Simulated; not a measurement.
Run report: HfPbO$_{3}$, band-structure calculation (part 1 of 2)

The run: band-structure calculation of HfPbO$_{3}$ (Pm-3m, 5 atoms in the cell). Method and program: DFT, HSE06, plane waves, PAW, no spin polarisation (unnamed code).

The structure derives from a Materials Project entry. The geometry comes from this level: r2SCAN (a point of a series of strains). Figures and captions count atoms from 1; the log counts them from 0 in places.

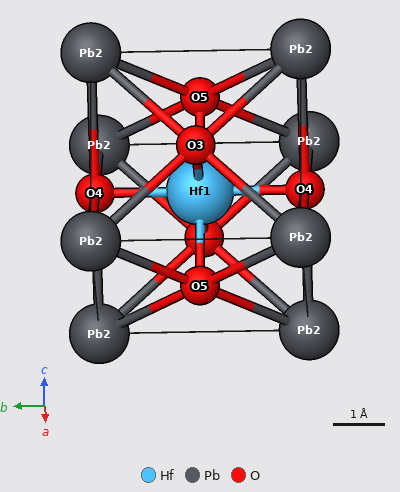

The structure as given in the input (ball-and-stick view of the cell of the calculation, seen at an oblique angle; atoms are numbered from 1 in the order of the input).

### Input file
```yaml
crystal:
  lattice:
    - [4.131994885, 0.0, 0.0]
    - [0.0, 4.131994885, 0.0]
    - [0.0, 0.0, 4.131994885]
  atoms:
    - { symbol: Hf, position: [0.5, 0.5, 0.5] }
    - { symbol: Pb, position: [0.0, 0.0, 0.0] }
    - { symbol: O, position: [0.0, 0.5, 0.5] }
    - { symbol: O, position: [0.5, 0.0, 0.5] }
    - { symbol: O, position: [0.5, 0.5, 0.0] }
kpoints:
  mp_grid: { grid: [4, 4, 4] }
  band_path:
    path:
      - [0.0, 0.0, 0.0]
      - [0.0, 0.5, 0.0]
      - [0.5, 0.5, 0.0]
      - [0.5, 0.5, 0.5]
      - [0.0, 0.0, 0.5]
    npoints: 1
hamiltonian:
  xc: hse06
scf:
  occupations: { method: fixed }
  n_extra_bands: 5
output:
  forces: true
  stress: true
  eigenvalues: true
  write_density: true
  write_potential: true
  elf: true
  volumetric_format: npy
```

Hardware: 4 threads of Arm Neoverse V2, 24 GiB of memory available, shared host.

Launched with:
```bash
dft run input.yaml --threads 4 --pin off --max-ram 4608MiB --backend cpu --events-out ev --progress --plain --runs-dir out
```

### Output
```
Warning: output.stress: scf.convergence.dr2_threshold = 1e-7 eV (the SCF's general default) is looser than the 5e-10 eV advised for a printed stress (1e-10 eV for each atom of the cell: 5). What an SCF threshold leaves in a stress goes as its square root, and in the free energy as the threshold itself, and one threshold admits the most on a small cell: of the crystals measured, under no hybrid functional and no lock of the moments, on runs that ended without the residual-converged pass, on stresses that held no estimate of that error, the worst erred by over 100 MPa in a component at 1e-7 eV an atom and by under 5 at 1e-10. Set scf.convergence.dr2_threshold to 5e-10 eV or tighter. The threshold is an SCF's pass mark: one that does not reach it within its budget of iterations ends unconverged, or closes short of it on a stop that the run arms, and scf.convergence.dr2_threshold's page says what that costs each kind of run
Warning: output.stress: scf.exx.energy_threshold = 1e-6 eV is looser than the 5e-8 eV advised for a stress under a hybrid functional (1e-8 eV for each atom of the cell: 5). Every SCF of the exchange loop can meet its threshold on dr2 while the loop round them stops early: no threshold on dr2 bounds what that leaves in the stress. Set scf.exx.energy_threshold to 5e-8 eV or tighter. The threshold is the loop's pass mark: a loop that does not reach it within its budget of cycles ends unconverged, and scf.exx.energy_threshold's page has the law
scf.n_extra_bands = 5 over 29 filled bands (N_el = 58.0): the run solves 34 bands
Engine: dft, aarch64-unknown-linux-gnu
Pseudopotentials: kind: paw
Pseudopotential: Hf, paw, valence charge 26, recommended cutoff 420 eV (normal), Hf.paw
Pseudopotential: Pb, paw, valence charge 14, recommended cutoff 420 eV (normal), Pb.paw
Pseudopotential: O, paw, valence charge 6, recommended cutoff 420 eV (normal), O.paw
Functional definition: HSE06
  parameter a = 0.25
  parameter omega = 0.11/bohr
  exchange = pbe_x - a*pbe_x_sr(omega) + a*exact_x_sr(omega)
  correlation = pbe_c
davidson cushion auto → on  (no smearing: the cushion is to keep the highest requested band from converging to the state above it; pin scf.eigensolver.cushion to override)
Crystal: 5 atoms, lattice volume = 70.547 Å³
Basis set: ecut = 420 eV, 1357 PW (Γ), exchange–correlation on 60×60×60 points (8 copies of the dense FFT grid, shifted against one another)
Bands: 34, of which v1, the nominal top of the filled ones, is band 29 counted from 1 (28 counted from 0)
Symmetry: 48 space group operations
Space group: Pm-3m (ITA 221), of the structure as read, at distance tolerance 4.1e-5 Å
k-points: 10 of 64
Non-local potential: Hf, projectors of the file, l = 0: 3, l = 1: 2, l = 2: 2, l = 3: 3
Non-local potential: Pb, projectors of the file, l = 0: 2, l = 1: 2, l = 2: 2, l = 3: 2
Non-local potential: O, projectors of the file, l = 0: 2, l = 1: 2, l = 2: 1
PAW form: soft (Blöchl's): semilocal exchange-correlation on the pseudo side does not see the compensation charge
PAW frozen core: Hf, regenerated for the run's functional, and the local potential with it (the file was generated under x = pbe(κ = 0.804, μ = 0.2195149727645171), c = pbe(β = 0.06672455060314922))
PAW frozen core: Pb, regenerated for the run's functional, and the local potential with it (the file was generated under x = pbe(κ = 0.804, μ = 0.2195149727645171), c = pbe(β = 0.06672455060314922))
PAW frozen core: O, regenerated for the run's functional, and the local potential with it (the file was generated under x = pbe(κ = 0.804, μ = 0.2195149727645171), c = pbe(β = 0.06672455060314922))
PAW one-centre angular grid: Hf, 590 points (default); XC on 64 Gauss nodes
PAW one-centre angular grid: Pb, 590 points (default); XC on 64 Gauss nodes
PAW one-centre angular grid: O, 110 points (default); XC on 96 Gauss nodes
Initial density: superposition of atomic densities (neutral atoms: chi_scale 0, normalization atom), corrected by the library's trained network
Initial wavefunctions: pseudopotential atomic-orbital guess
Functional: x = pbe(κ = 0.804, μ = 0.2195149727645171), c = pbe(β = 0.06672455060314922), warm-up for x = pbe(κ = 0.804, μ = 0.2195149727645171) + 0.25 (exact − pbe) at short range (hse, ω = 0.20786987370883472 Å⁻¹), c = pbe(β = 0.06672455060314922); HSE06 as pw.x's `hse` composes it (authors' and Libxc's form: `xc: wpbeh`)
SCF iter   1: F=—  HF=-29334.993833 eV  |F-HF|=—  |Δ(HF+E_count)|=         —  Δρ=2.38e-3  dr2=6.72e-3  ethr=1.77e-3  ⟨swp⟩=5.1  Hψ=1414  notcnv=0
preconditioner: auto → none  [insulator: Δε(μ)=2.481 eV  Ē_g=16.263 eV  n_scr=26 (ndim 8)  ℏωp=33.1 eV  f_vac=0.005]
SCF iter   2: F=—  HF=-29334.992948 eV  |F-HF|=—  |Δ(HF+E_count)|=   8.85e-4  Δρ=1.21e-3  dr2=7.65e-4  ethr=1.16e-5  ⟨swp⟩=4.5  Hψ=1156  notcnv=0  defer=1
SCF iter   3: F=-29334.992656 eV  HF=-29334.992744 eV  |F-HF|=8.77e-5  |Δ(HF+E_count)|=   2.04e-4  Δρ=7.00e-4  dr2=2.11e-4  ethr=1.32e-6  ⟨swp⟩=4.1  Hψ=1035  notcnv=0
SCF 1 stopped early in 3 iterations: F = -29334.992656 eV  dr2 = 2.11e-4
  greatest PAW one-centre occupation: 0.999 electrons in one spin orbital (limit 2), on the Hf atom at site 0 (counted from 0), in its partial waves of l = 0
Initial density: handed on by an earlier stage of this run
Initial wavefunctions: those handed on with the density
Functional: x = pbe(κ = 0.804, μ = 0.2195149727645171) + 0.25 (exact − pbe) at short range (hse, ω = 0.20786987370883472 Å⁻¹), c = pbe(β = 0.06672455060314922); HSE06 as pw.x's `hse` composes it (authors' and Libxc's form: `xc: wpbeh`)
Exchange kernel: α = 0.2500, screened, ω = 0.2079 Å⁻¹, Wigner–Seitz truncation, v(0) = 1037.4975 eV·Å³, q-mesh 4×4×4, nearest image of the exchange supercell L = 16.53 Å, pair-density grid 20×20×20, without the augmentation charges, whose exchange is taken in its separable form by FFT convolution over the k-point mesh (sized by the pseudopotential files, 30×30×30 at the most), smooth part of the exact exchange by density-matrix convolution
Frozen-core exchange: fock
SCF iter   1: F=—  HF=-29338.318836 eV  |F-HF|=—  |Δ(HF+E_count)|=         —  Δρ=1.02e-2  dr2=8.17e-2  ethr=3.64e-6  ⟨swp⟩=7.0  Hψ=1740  notcnv=0
preconditioner: auto → none  [insulator: Δε(μ)=3.570 eV  Ē_g=19.150 eV  n_scr=26 (ndim 8)  ℏωp=33.1 eV  f_vac=0.007]
SCF iter   2: F=—  HF=-29338.254806 eV  |F-HF|=—  |Δ(HF+E_count)|=   6.40e-2  Δρ=7.30e-3  dr2=2.39e-2  ethr=3.64e-6  ⟨swp⟩=5.0  Hψ=1409  notcnv=0
SCF iter   3: F=—  HF=-29338.248969 eV  |F-HF|=—  |Δ(HF+E_count)|=   5.84e-3  Δρ=1.97e-3  dr2=6.40e-3  ethr=3.64e-6  ⟨swp⟩=4.1  Hψ=1275  notcnv=0
SCF iter   4: F=—  HF=-29338.276008 eV  |F-HF|=—  |Δ(HF+E_count)|=   2.70e-2  Δρ=1.79e-3  dr2=2.47e-3  ethr=3.64e-6  ⟨swp⟩=4.1  Hψ=1204  notcnv=0
iter 5 solved again at ethr=2.49e-7 eV; its pass at ethr=3.64e-6 eV (dr2=1.45e-4 eV) is discarded
SCF iter   5: F=—  HF=-29338.274703 eV  |F-HF|=—  |Δ(HF+E_count)|=   1.30e-3  Δρ=6.48e-4  dr2=1.74e-4  ethr=2.49e-7  ⟨swp⟩=2.8  Hψ=1623  notcnv=0
SCF iter   6: F=—  HF=-29338.274866 eV  |F-HF|=—  |Δ(HF+E_count)|=   1.62e-4  Δρ=2.87e-4  dr2=3.86e-5  ethr=2.44e-7  ⟨swp⟩=3.6  Hψ=1023  notcnv=0
SCF iter   7: F=-29338.274846 eV  HF=-29338.274848 eV  |F-HF|=1.61e-6  |Δ(HF+E_count)|=   1.80e-5  Δρ=8.63e-5  dr2=8.85e-6  ethr=5.68e-8  ⟨swp⟩=3.2  Hψ=856  notcnv=0
SCF 2 stopped early in 7 iterations: F = -29338.274846 eV  dr2 = 8.85e-6
  greatest PAW one-centre occupation: 1.003 electrons in one spin orbital (limit 2), on the Hf atom at site 0 (counted from 0), in its partial waves of l = 0
hybrid outer 1: dexx = +2.981e-2 eV, tail = 9.82e-4 eV
Exchange kernel: α = 0.2500, screened, ω = 0.2079 Å⁻¹, Wigner–Seitz truncation, v(0) = 1037.4975 eV·Å³, q-mesh 4×4×4, nearest image of the exchange supercell L = 16.53 Å, pair-density grid 20×20×20, without the augmentation charges, whose exchange is taken in its separable form by FFT convolution over the k-point mesh (sized by the pseudopotential files, 30×30×30 at the most), smooth part of the exact exchange by density-matrix convolution
Frozen-core exchange: fock
SCF iter   1: F=—  HF=-29338.274092 eV  |F-HF|=—  |Δ(HF+E_count)|=         —  Δρ=1.21e-4  dr2=7.26e-6  ethr=8.47e-6  ⟨swp⟩=2.0  Hψ=750  notcnv=0
preconditioner: auto → none  [insulator: Δε(μ)=3.504 eV  Ē_g=18.978 eV  n_scr=26 (ndim 8)  ℏωp=33.1 eV  f_vac=0.008]
SCF iter   2: F=—  HF=-29338.274096 eV  |F-HF|=—  |Δ(HF+E_count)|=   3.77e-6  Δρ=3.61e-5  dr2=4.17e-7  ethr=9.50e-9  ⟨swp⟩=4.2  Hψ=1283  notcnv=0
SCF iter   3: F=—  HF=-29338.274099 eV  |F-HF|=—  |Δ(HF+E_count)|=   2.68e-6  Δρ=2.13e-5  dr2=2.42e-7  ethr=3.23e-10  ⟨swp⟩=4.6  Hψ=1232  notcnv=0
SCF iter   4: F=—  HF=-29338.274099 eV  |F-HF|=—  |Δ(HF+E_count)|=   3.48e-8  Δρ=6.33e-6  dr2=2.04e-8  ethr=3.23e-10  ⟨swp⟩=3.1  Hψ=825  notcnv=0
SCF iter   5: F=—  HF=-29338.274099 eV  |F-HF|=—  |Δ(HF+E_count)|=   7.84e-8  Δρ=4.18e-6  dr2=1.17e-8  ethr=2.08e-11  ⟨swp⟩=4.7  Hψ=1120  notcnv=0
SCF iter   6: F=-29338.274099 eV  HF=-29338.274099 eV  |F-HF|=5.64e-10  |Δ(HF+E_count)|=   5.45e-9  Δρ=7.57e-7  dr2=3.39e-10  ethr=1.96e-11  ⟨swp⟩=3.2  Hψ=909  notcnv=0
SCF 3 converged in 6 iterations: F = -29338.274099 eV  dr2 = 3.39e-10
  Residual-converged pass: ⟨swp⟩=2.7  Hψ=670  notcnv=0  max |occ|·‖R‖ = 2.3e-6 eV (tolerance 2.4e-6 eV)  dr2=3.32e-10  dr2_onsite=1.02e-9  max |Δocc| = 0.0e0
hybrid outer 2: dexx = +2.818e-6 eV, tail = 1.45e-7 eV, Δε = 1.02e-2 eV (about 3.61e-4 eV left of the loop's levels)
Exchange kernel: α = 0.2500, screened, ω = 0.2079 Å⁻¹, Wigner–Seitz truncation, v(0) = 1037.4975 eV·Å³, q-mesh 4×4×4, nearest image of the exchange supercell L = 16.53 Å, pair-density grid 20×20×20, without the augmentation charges, whose exchange is taken in its separable form by FFT convolution over the k-point mesh (sized by the pseudopotential files, 30×30×30 at the most), smooth part of the exact exchange by density-matrix convolution
Frozen-core exchange: fock
SCF iter   1: F=—  HF=-29338.274098 eV  |F-HF|=—  |Δ(HF+E_count)|=         —  Δρ=3.58e-6  dr2=4.12e-9  ethr=1.25e-9  ⟨swp⟩=3.4  Hψ=777  notcnv=0
preconditioner: auto → none  [insulator: Δε(μ)=3.505 eV  Ē_g=18.980 eV  n_scr=26 (ndim 8)  ℏωp=33.1 eV  f_vac=0.008]
SCF iter   2: F=-29338.274098 eV  HF=-29338.274098 eV  |F-HF|=1.16e-10  |Δ(HF+E_count)|=  2.40e-10  Δρ=1.16e-6  dr2=5.39e-10  ethr=6.44e-12  ⟨swp⟩=4.4  Hψ=1165  notcnv=0
SCF 4 converged in 2 iterations: F = -29338.274098 eV  dr2 = 5.39e-10
  Residual-converged pass: ⟨swp⟩=2.1  Hψ=589  notcnv=0  max |occ|·‖R‖ = 2.4e-6 eV (tolerance 2.4e-6 eV)  dr2=5.39e-10  dr2_onsite=1.20e-10  max |Δocc| = 0.0e0
```

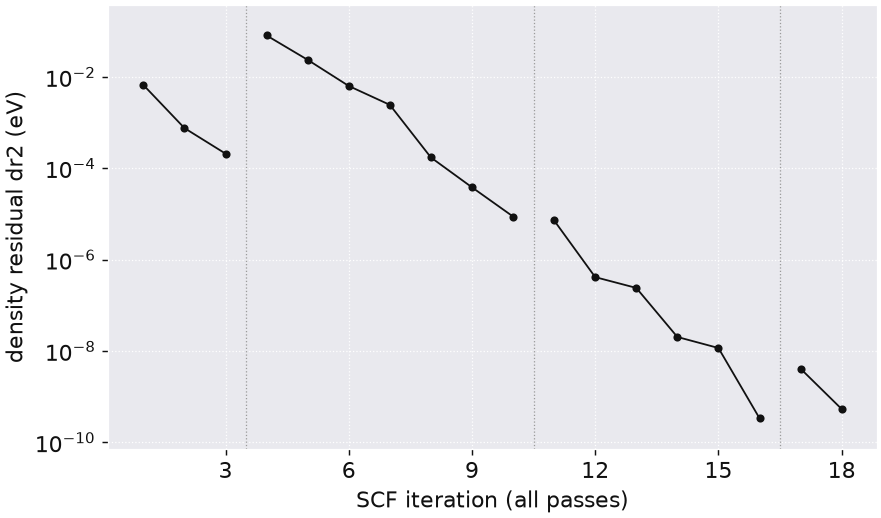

Convergence of the self-consistent field: density residual dr2 against the SCF iteration. The run starts with a semilocal functional; after that each stretch between dotted lines is one SCF of the hybrid functional between two exact rebuilds of the exchange operator by the outer loop. Early passes are stopped at a loose threshold. The passes take 3, 7, 6 and 2 iterations.

Timing: the HSE06 single point behind this (5 atoms in its input) took 29 s of wall time on 4 threads of Arm Neoverse V2. The machine was shared, and the unnamed code was a development build.
